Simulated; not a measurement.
The coordinates of a crystal:

```cif
data_structure
_symmetry_space_group_name_H-M 'F m -3 m'
_symmetry_Int_Tables_number 225
_cell_length_a 5.5912
_cell_length_b 5.5912
_cell_length_c 5.5912
_cell_angle_alpha 90.000
_cell_angle_beta 90.000
_cell_angle_gamma 90.000
_cell_volume 174.79
loop_
_atom_site_label
_atom_site_type_symbol
_atom_site_symmetry_multiplicity
_atom_site_Wyckoff_symbol
_atom_site_fract_x
_atom_site_fract_y
_atom_site_fract_z
_atom_site_occupancy
Gd1 Gd 4 a 0.00000 0.00000 0.00000 1
S1 S 4 b 0.50000 0.00000 0.00000 1
```

Question: Before looking at a picture, describe the arrangement of atoms.

Answer: Its composition is GdS. The structure has Fm-3m (No. 225) symmetry and a face-centred cubic lattice. The structure is of the kind named rock salt (NaCl type). The cell holds 8 atoms (4 Gd, 4 S), Z = 4. The coordination shell of Gd holds six S in an octahedral arrangement at 2.80 Å. Each S has six Gd in an octahedral arrangement at 2.80 Å. The bonds build a three-dimensional framework.

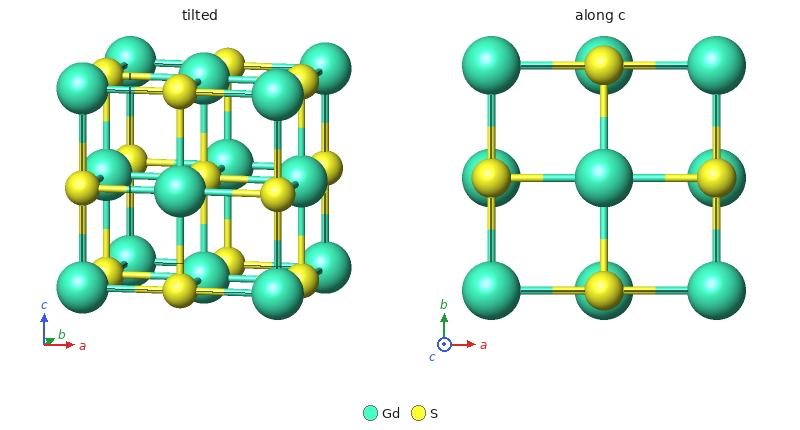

Structure drawing (ball-and-stick), viewed slightly off an axis and along the c axis. One conventional unit cell is framed, with atoms on its boundary repeated.

Provenance: a structure listed in the Materials Project. Earlier steps of the study may have refined or changed the cell and positions. A calculation with the program used it as input.

At this level of theory the cell isn't at rest (stretched, at -6 GPa), so its distances can differ from those at equilibrium, the more so the softer the solid.

Cost: the run behind this (4 atoms in its input) took 50 s of wall time on 2 threads of Arm Neoverse V1, with a peak memory of 0.89 GiB. The command was `dft run input.yaml --threads 2 --pin off --max-ram 6144MiB --backend cpu --events-out ev --progress --plain --runs-dir out`. The host was shared, so the time is rough. The program was a development build.
